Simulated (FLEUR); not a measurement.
# Ge (I4_1/amd) in FLEUR: convergence with muffin-tin radii scaled

Aim: find how far muffin-tin radii scaled must go before the results for Ge settle, at PBEsol. This setting moves, with any that are tied to it; all else stays.

Program: FLEUR MaX-R8.1 (later development tree). These are calculated values, not measurements. Logs are shortened: lines on timing, memory, paths and dates and some standing lists are left out, and cuts for length are marked.

**1. Starting point**

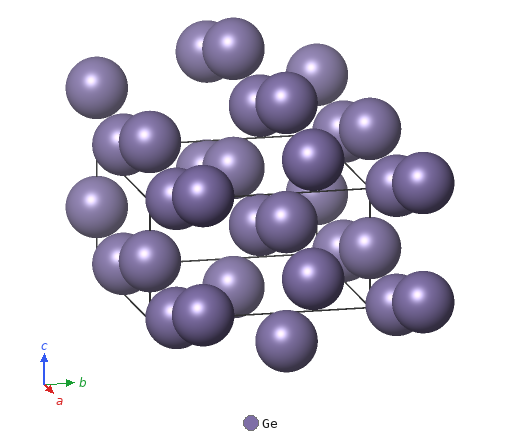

The structure, seen slightly off an axis (germanium purple).

This isn't the form of Ge at room conditions, which is diamond.

**2. With muffin-tin radii scaled 0.75**

Contents of inp.xml:

```xml
<?xml version="1.0" encoding="UTF-8" standalone="no"?>
<fleurInput fleurInputVersion="0.39">
   <comment>
      Ge                                                                                                  
   </comment>
   <calculationSetup>
      <cutoffs Kmax="4.24" Gmax="13.2" GmaxXC="13.2" numbands="0"/>
      <scfLoop itmax="60" minDistance="0.00001" maxIterBroyd="15" imix="Anderson" alpha="0.05" precondParam="0.0" spinf="2.0" sdNocoIR="T"/>
      <coreElectrons ctail="T" frcor="F" kcrel="0" coretail_lmax="0"/>
      <xcFunctional name="PBEs" relativisticCorrections="F"/>
      <magnetism jspins="1"/>
      <soc l_soc="F" theta="0.0" phi="0.0" spav="F"/>
      <expertModes spex="0" secvar="F"/>
      <geometryOptimization l_f="T" forcealpha="1.0" forcemix="BFGS" epsdisp="0.0005" epsforce="0.0002"/>
      <ldaU l_linMix="F" mixParam="0.05" spinf="1.0"/>
   </calculationSetup>
   <cell>
      <bzIntegration valenceElectrons="44.0" mode="hist" fermiSmearingEnergy="0.00183747">
         <kPointListSelection listName="default-1"/>
         <!-- k-points included here -->
         <xi:include xmlns:xi="http://www.w3.org/2001/XInclude" href="kpts.xml"> </xi:include>
      </bzIntegration>
      <!-- symmetry operations included here -->
      <xi:include xmlns:xi="http://www.w3.org/2001/XInclude" href="sym.xml"> </xi:include>
      <bulkLattice scale="1.0">
         <bravaisMatrix>
            <row-1>   -4.8650804795084124     4.8650804795084124     2.6407271787013786</row-1>
            <row-2>    4.8650804795084124    -4.8650804795084124     2.6407271787013786</row-2>
            <row-3>    4.8650804795084124     4.8650804795084124    -2.6407271787013786</row-3>
         </bravaisMatrix>
      </bulkLattice>
   </cell>
   <atomSpecies>
      <species name="Germanium (Ge)" element="Ge" atomicNumber="32">
         <mtSphere radius="1.732" gridPoints="771" logIncrement="0.016"/>
         <atomicCutoffs lmax="9" lnonsphr="9"/>
         <electronConfig flipSpins="F">
            <coreConfig>(1s1/2) (2s1/2) (2p1/2) (2p3/2)</coreConfig>
            <valenceConfig>(3s1/2) (3p1/2) (3p3/2) (4s1/2) (3d3/2) (3d5/2) (4p1/2) (4p3/2)</valenceConfig>
            <stateOccupation state="(4p1/2)" spinUp="0.333333" spinDown="0.333333"/>
            <stateOccupation state="(4p3/2)" spinUp="0.666667" spinDown="0.666667"/>
         </electronConfig>
         <energyParameters s="4" p="4" d="3" f="4"/>
         <lo type="SCLO" l="0" n="3" eDeriv="0"/>
         <lo type="SCLO" l="1" n="3" eDeriv="0"/>
         <lo type="SCLO" l="1" n="3" eDeriv="1"/>
         <lo type="HELO" l="2" n="4" eDeriv="0"/>
         <lo type="HELO" l="2" n="4" eDeriv="1"/>
         <lo type="SCLO" l="3" n="4" eDeriv="2"/>
      </species>
   </atomSpecies>
   <atomGroups>
      <atomGroup species="Germanium (Ge)">
         <relPos label="                   1">-3.000/8.000 3.000/8.000 -1.000/4.000</relPos>
         <relPos label="                   2">3.000/8.000 -3.000/8.000 1.000/4.000</relPos>
         <force calculate="T" relaxXYZ="TTT"/>
      </atomGroup>
   </atomGroups>
   <output dos="F" band="F" slice="F">
      <checks vchk="F" cdinf="F"/>
      <bandDOS minEnergy="-.5*Htr" maxEnergy="0.5*Htr" sigma="0.015" storeEVData="T"/>
      <vacuumDOS vacdos="F" integ="F" star="F" nstars="0" locx1="0.0" locy1="0.0" locx2="0.0" locy2="0.0" nstm="0" tworkf="0.0"/>
      <unfoldingBand unfoldBand="F" supercellX="1" supercellY="1" supercellZ="1"/>
      <plotting iplot="0" polar="F">
         <plot TwoD="T" vec1="  1.0  0.0  0.0" vec2="  0.0  1.0  0.0" vec3="  0.0  0.0  1.0" zero="  0.0  0.0  0.0" file="plot"/>
      </plotting>
      <chargeDensitySlicing numkpt="0" minEigenval="0.0" maxEigenval="0.0" nnne="0" pallst="F"/>
      <specialOutput eonly="F"/>
      <moessbauerParams electricFieldGradient="T" isomerShift="T" coreHyperfine="T" valenceHyperfine="T"/>
      <magneticCircularDichroism mcd="F" energyLo="-10.0" energyUp="0.0"/>
   </output>
  <!-- We include the file relax.xml here to enable relaxations (see documentation) -->
  <xi:include xmlns:xi="http://www.w3.org/2001/XInclude" href="relax.xml"> <xi:fallback/> </xi:include>
</fleurInput>
```

Contents of crystal.txt:

```
Ge
&input cartesian=F /
-2.5744897190  2.5744897190  1.3974126432
2.5744897190  -2.5744897190  1.3974126432
2.5744897190  2.5744897190  -1.3974126432
1.8897261246
1.0 1.0 1.0

2
32 0.5000000000  0.5000000000  0.0000000000
32 0.2500000000  0.7500000000  0.5000000000

&kpt div1=9 div2=9 div3=9 gamma=T /
```

Potentials or basis: all-electron, FLAPW.

Started as:

```console
$ inpgen -f crystal.txt -profile fastHighL
$ # inp.xml edited to the form shown
$ fleur_MPI
```

It took 90 s on 1 thread of Arm Neoverse V1, shared host; peak memory 0.07 GiB.

What came out:

| Property | Result |
| --- | --- |
| Free energy | -114153.2941 eV |
| Band gap on the k mesh | none (metal or under the smearing width) |
| Valence electrons inside the program's atomic spheres | Ge 18.76 (radii Ge 1.732 bohr) |

**3. With muffin-tin radii scaled 0.8**

Changes to inp.xml since step 2:

```diff
@@ -34,3 +34,3 @@
       <species name="Germanium (Ge)" element="Ge" atomicNumber="32">
-         <mtSphere radius="1.732" gridPoints="771" logIncrement="0.016"/>
+         <mtSphere radius="1.848" gridPoints="771" logIncrement="0.016"/>
          <atomicCutoffs lmax="9" lnonsphr="9"/>
```

crystal.txt is that of step 2.

Potentials or basis: all-electron, FLAPW.

Started as:

```console
$ inpgen -f crystal.txt -profile fastHighL
$ # inp.xml edited to the form shown
$ fleur_MPI
```

It took 86 s on 1 thread of Arm Neoverse V1, shared host; peak memory 0.07 GiB.

What came out:

- Free energy: -114154.1886 eV
- Band gap on the k mesh: none (metal or under the smearing width)
- Valence electrons inside the program's atomic spheres: Ge 19.08 (radii Ge 1.848 bohr)

**4. With muffin-tin radii scaled 0.85**

Changes to inp.xml since step 3:

```diff
@@ -34,3 +34,3 @@
       <species name="Germanium (Ge)" element="Ge" atomicNumber="32">
-         <mtSphere radius="1.848" gridPoints="771" logIncrement="0.016"/>
+         <mtSphere radius="1.964" gridPoints="771" logIncrement="0.016"/>
          <atomicCutoffs lmax="9" lnonsphr="9"/>
```

crystal.txt is that of step 3.

Started as:

```console
$ inpgen -f crystal.txt -profile fastHighL
$ # inp.xml edited to the form shown
$ fleur_MPI
```

Wall time 90 s (1 thread of Arm Neoverse V1, shared host); peak memory 0.07 GiB.

Results:

```
Free energy                                           : -114154.5312 eV
Band gap on the k mesh                                : none (metal or under the smearing width)
Valence electrons inside the program's atomic spheres : Ge 19.39 (radii Ge 1.964 bohr)
```

**5. With muffin-tin radii scaled 0.9**

Changes to inp.xml since step 4:

```diff
@@ -34,3 +34,3 @@
       <species name="Germanium (Ge)" element="Ge" atomicNumber="32">
-         <mtSphere radius="1.964" gridPoints="771" logIncrement="0.016"/>
+         <mtSphere radius="2.079" gridPoints="771" logIncrement="0.016"/>
          <atomicCutoffs lmax="9" lnonsphr="9"/>
```

crystal.txt is that of step 4.

Started as:

```console
$ inpgen -f crystal.txt -profile fastHighL
$ # inp.xml edited to the form shown
$ fleur_MPI
```

It took 90 s on 1 thread of Arm Neoverse V1, shared host; peak memory 0.07 GiB.

Results:

```yaml
Free_energy: -114154.6588 eV
Band_gap_on_the_k_mesh: none (metal or under the smearing width)
Valence_electrons_inside_the_program's_atomic_spheres: Ge 19.68 (radii Ge 2.079 bohr)
```

**6. With muffin-tin radii scaled 0.95**

Changes to inp.xml since step 5:

```diff
@@ -34,3 +34,3 @@
       <species name="Germanium (Ge)" element="Ge" atomicNumber="32">
-         <mtSphere radius="2.079" gridPoints="771" logIncrement="0.016"/>
+         <mtSphere radius="2.195" gridPoints="771" logIncrement="0.016"/>
          <atomicCutoffs lmax="9" lnonsphr="9"/>
```

crystal.txt is that of step 5.

Potentials or basis: all-electron, FLAPW.

Started as:

```console
$ inpgen -f crystal.txt -profile fastHighL
$ # inp.xml edited to the form shown
$ fleur_MPI
```

It took 90 s on 1 thread of Arm Neoverse V1, shared host; peak memory 0.07 GiB.

What came out:

* Free energy: -114154.7060 eV
* Band gap on the k mesh: none (metal or under the smearing width)
* Valence electrons inside the program's atomic spheres: Ge 19.97 (radii Ge 2.195 bohr)

**7. With muffin-tin radii scaled 1**

Changes to inp.xml since step 6:

```diff
@@ -34,3 +34,3 @@
       <species name="Germanium (Ge)" element="Ge" atomicNumber="32">
-         <mtSphere radius="2.195" gridPoints="771" logIncrement="0.016"/>
+         <mtSphere radius="2.31" gridPoints="771" logIncrement="0.016"/>
          <atomicCutoffs lmax="9" lnonsphr="9"/>
```

crystal.txt is that of step 6.

Potentials or basis: all-electron, FLAPW.

Started as:

```console
$ inpgen -f crystal.txt -profile fastHighL
$ # inp.xml edited to the form shown
$ fleur_MPI -warn_only
```

The program printed:

```text
Welcome to FLEUR        (www.flapw.de)
      MaX-Release 8.1          (www.max-centre.eu)

 ========== k-point set info ==========
 Selected k-point list: default-1
 k-point list type: mesh
 9 x 9 x 9
 Number of k points: 75

 ------------Calculation Setup---------------------------
 Number of MPI-tasks      :            1
 Number of PE/node        :            1
 Number of OMP-threads    :            1
 Most efficient MPI parallelization for:
           1           3           5          15          25          75
 Additional eigenvalue parallelization possible
 Number of basis functions:          424
 Approximate size of matrices (H+S) per k-point:         0.003 GB
 --------------------------------------------------------
************FLEUR-Warning*****************
Error message: core-state search did not converge within the iteration limit; Continue with best solution found?
Error occurred in subroutine: differ
Hint: n=4 l=0 j=0.50000 state of atom with Z=32: achieved |de|=2.5974E-06, target=1.0000E-07. A finer radial mesh (smaller logIncrement / more gridPoints) may help reach full convergence.
Error from PE:0/1
*****************************************
 Iteration:     1   Distance:       4.72083183 me/bohr^3
 Iteration:     2   Distance:       4.35915973 me/bohr^3
 Iteration:     3   Distance:       2.06382036 me/bohr^3
 Iteration:     4   Distance:       0.19193714 me/bohr^3
 Iteration:     5   Distance:       0.18651326 me/bohr^3
 Iteration:     6   Distance:       0.02340581 me/bohr^3
 Iteration:     7   Distance:       0.01433103 me/bohr^3
 Iteration:     8   Distance:       0.00199364 me/bohr^3
 Iteration:     9   Distance:       0.00035228 me/bohr^3
 Iteration:    10   Distance:       0.00042180 me/bohr^3
 Iteration:    11   Distance:       0.00001126 me/bohr^3
 Iteration:    12   Distance:       0.00000681 me/bohr^3

 ********************************************************************
 Run finished successfully
 Stop message:
   Structural relaxation: Done
 ********************************************************************
```

Run time: 90 s. Hardware: 1 thread of Arm Neoverse V1, shared host; peak memory 0.07 GiB.

What came out:

```yaml
Free_energy: -114154.7224 eV
Band_gap_on_the_k_mesh: none (metal or under the smearing width)
Valence_electrons_inside_the_program's_atomic_spheres: Ge 20.26 (radii Ge 2.31 bohr)
```

**8. The series at a glance**

```csv
muffin-tin radii scaled,"energy less the tightest run, at zero smearing (meV/atom)",SCF cycles,CPU time (s),peak memory (GiB)
0.75,714.11,13,90,0.07
0.8,266.89,13,86,0.07
0.85,95.58,13,90,0.07
0.9,31.79,13,90,0.07
0.95,8.21,13,90,0.07
1,0.00,13,90,0.07
```

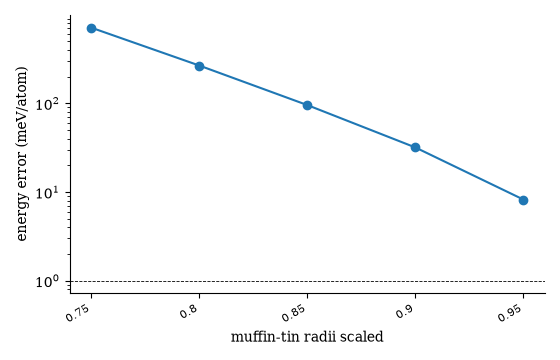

Size of the energy error against the tightest run, which is left out; errors under 0.01 meV/atom are drawn at 0.01, and the dashed line marks 1 meV/atom.

Not settled before the last step: the energy (to 1 meV/atom). The tightest run that finished is the yardstick and may itself not be fully converged.
